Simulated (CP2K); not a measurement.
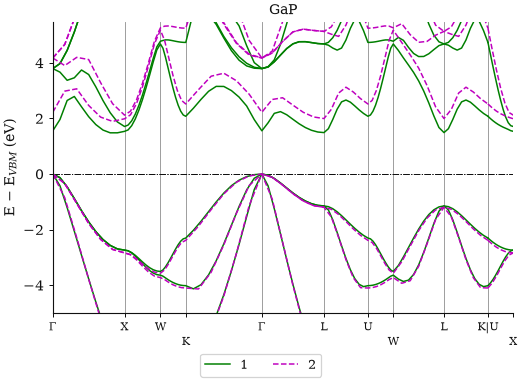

Band structures of zincblende GaP, space group F-43m, 2 atoms in the primitive cell (cubic a = 5.451 Å), by two methods on the same cell. Each is counted from its own valence-band top.

### Which curve is which? The methods: LDA, r2SCAN.

1 is LDA; 2 is r2SCAN. LDA gives a gap of 1.48 eV along the path and r2SCAN gives a gap of 1.89 eV along the path.

Settings. LDA: GTH_POTENTIALS Ga GTH-PADE-q13, P GTH-PADE-q5; TZVP-MOLOPT-PBE-GTH basis, no spin polarisation, no spin-orbit coupling, 8×8×8 k mesh, Fermi-Dirac smearing of 0.05 eV (CP2K 2026.2). r2SCAN: POTENTIAL_UZH Ga GTH-SCAN-q13, P GTH-SCAN-q5; TZVP-MOLOPT-SCAN-GTH basis, no spin polarisation, no spin-orbit coupling, 8×8×8 k mesh, Fermi-Dirac smearing of 0.05 eV (CP2K).

The basis of atomic orbitals isn't converged, which shifts gaps and empty levels. Measured GaP has its conduction bottom near X; the order of its valleys hangs on the functional and the volume. LDA, GGA and most meta-GGA functionals understate gaps.

Wall times with 2 atoms in the input: LDA band structure, 48 s; r2SCAN band structure, 2.2 min. They ran on one thread of Arm Neoverse V2. Launch command: `OMP_NUM_THREADS=1 cp2k.psmp -i gap_bands.inp -o gap_bands.out`. Each time covers all that its run computed. The hosts were shared, so the times are rough.
